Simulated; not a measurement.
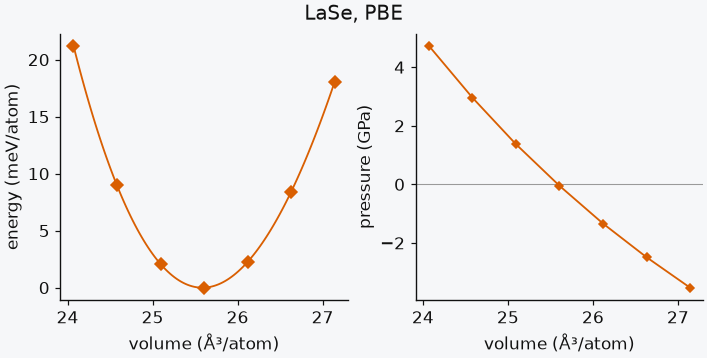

**Figure.** Energy and pressure against volume for LaSe, space group Pm-3m (No. 221).

A third-order Birch–Murnaghan fit gives V0 = 25.59 Å³/atom, B0 = 67.9 GPa and B′ = 4.3. The energy is 21.20 meV/atom at volume 24.07 Å³/atom and 18.06 meV/atom at 27.14 Å³/atom; the lowest computed point is at volume 25.61 Å³/atom (0.00 meV/atom), in a single well. The pressure falls from 4.73 GPa at volume 24.07 Å³/atom to −3.53 GPa at 27.14 Å³/atom, and changes sign near 25.59 Å³/atom.

Method: plane-wave DFT, no spin polarisation; energies at scaled volumes of the given cell, shape and fractions fixed, counted from the fit's minimum, third-order Birch-Murnaghan fit. Level: PBE.

```tsv
setting	value
k mesh	7×7×7
occupations	Fermi–Dirac
smearing width	0.05 eV
potentials	built-in PAW
wave cutoff	420 eV
density cutoff	1680 eV
```

Cell as given: a = 3.714 Å, b = 3.714 Å, c = 3.714 Å, α = 90.00°, β = 90.00°, γ = 90.00°; 2 atoms.

Cost: the PBE equation of state behind this (2 atoms in its input) took 7.7 s of wall time on 2 threads of Arm Neoverse V1. The host was shared with other jobs. The program was a development build.
